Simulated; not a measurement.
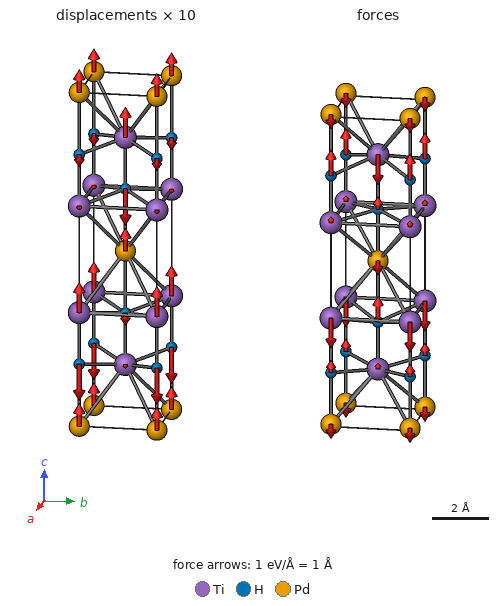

Left: solid Ti₂H₂Pd (set up in I4/mmm) in its unrelaxed database cell, with red arrows for the displacements applied to it (without the part that the change of the cell carries along). Right: the displaced structure with the computed forces. Besides, the cell is strained by −7.2 % along c and +1.8 % across it (volume −3.8 %). A ball-and-stick model of the conventional cell (2 times the calculation's cell), seen slightly off an axis. Lengths and directions refer to the drawn axes.

Computed with DFT PBE, scalar-relativistic, plane waves, PAW. Set-up: plane-wave cutoff 420 eV; occupations gaussian; smearing width 0.1 eV; no spin polarisation. The k-mesh is chosen for each cell (18×18×18, 14×14×14).

Where do the forces point?

Atoms are displaced by up to 0.14 Å (root mean square over those that move 0.09 Å) relative to the cell: Pd 0.09 Å along +c. No relaxation follows. Some distances before and after: H–Pd 2.333 → 1.938 to 2.301 Å, H–Ti 1.932 → 1.763 to 2.048 Å, Pd–Ti 2.845 → 2.703 to 2.754 Å, H–Ti 2.049 → 2.067 to 2.112 Å. The space group (tolerance 0.01 Å) goes from I4/mmm (No. 139) to I4mm (No. 107). The energy rises by 66.0 meV per atom. (The two runs use different k-meshes.) Pressure: −0.9 GPa before, 8.5 GPa after. The principal stresses (compression positive) are 18.3 GPa along c and 3.6 GPa across it. The largest force is 1.2 eV/Å, on a Ti atom. The forces mostly point back along the displacements (cosine −0.85).

Cost: of two timed runs behind this (PBE single point; inputs of 5 atoms), the shorter took 21 s of wall time and the longer 30 s, on one thread (processor not recorded). The program was a development build.
